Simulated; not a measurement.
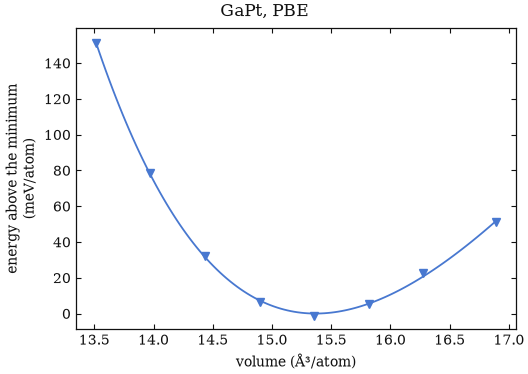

The figure shows the energy above the minimum against volume for GaPt, space group P2_13 (No. 198).

The given structure:
```cif
data_structure
_symmetry_space_group_name_H-M 'P 1'
_symmetry_Int_Tables_number 1
_cell_length_a 4.9711
_cell_length_b 4.9711
_cell_length_c 4.9711
_cell_angle_alpha 90.000
_cell_angle_beta 90.000
_cell_angle_gamma 90.000
_cell_volume 122.85
loop_
_atom_site_label
_atom_site_type_symbol
_atom_site_fract_x
_atom_site_fract_y
_atom_site_fract_z
_atom_site_occupancy
Ga1 Ga 0.09292 0.09292 0.09292 1
Ga2 Ga 0.40708 0.90708 0.59292 1
Ga3 Ga 0.90708 0.59292 0.40708 1
Ga4 Ga 0.59292 0.40708 0.90708 1
Pt1 Pt 0.39723 0.39723 0.39723 1
Pt2 Pt 0.10277 0.60277 0.89723 1
Pt3 Pt 0.60277 0.89723 0.10277 1
Pt4 Pt 0.89723 0.10277 0.60277 1
```

Method: third-order Birch-Murnaghan fit to density functional energies at scaled volumes of the given relaxed cell, shape and atoms relaxed at each volume (as far as symmetry leaves them free); energies count from the fitted minimum; plane waves with PAW datasets, Γ-centred k mesh. Level: PBE, no spin polarisation.

- wave cutoff: 420 eV
- k mesh: 8×8×8
- occupations: Gaussian
- smearing width: 0.1 eV

From this curve and the settings, what does the calculation give for the pressure at the same points?

The pressure falls from 30.30 GPa at volume 13.513 Å³/atom to −7.86 GPa at 16.891 Å³/atom, and changes sign near 15.36 Å³/atom.

| volume (Å³/atom) | pressure (GPa) |
| --- | --- |
| 13.513 | 30.30 |
| 13.974 | 20.46 |
| 14.434 | 12.30 |
| 14.895 | 5.54 |
| 15.356 | 0.01 |
| 15.816 | −4.42 |
| 16.277 | −6.96 |
| 16.891 | −7.86 |

Keep in mind: poor fit; pressure derivative unusual.

Wall-clock times with 8 atoms in the input, where recorded: PBE relaxation (7 runs), 2.8 to 7.9 min each; PBE cell relaxation, 7.9 min. They ran on one thread of Intel Xeon at 2.5 GHz (Skylake/Cascade Lake). Launch command: `dft run input.yaml --threads 1 --pin off --max-ram 2560MiB --backend cpu --events-out ev --progress --plain --runs-dir out`. The times give a sense of scale, and aren't a controlled comparison. The hosts were shared with other jobs. The program was a development build.
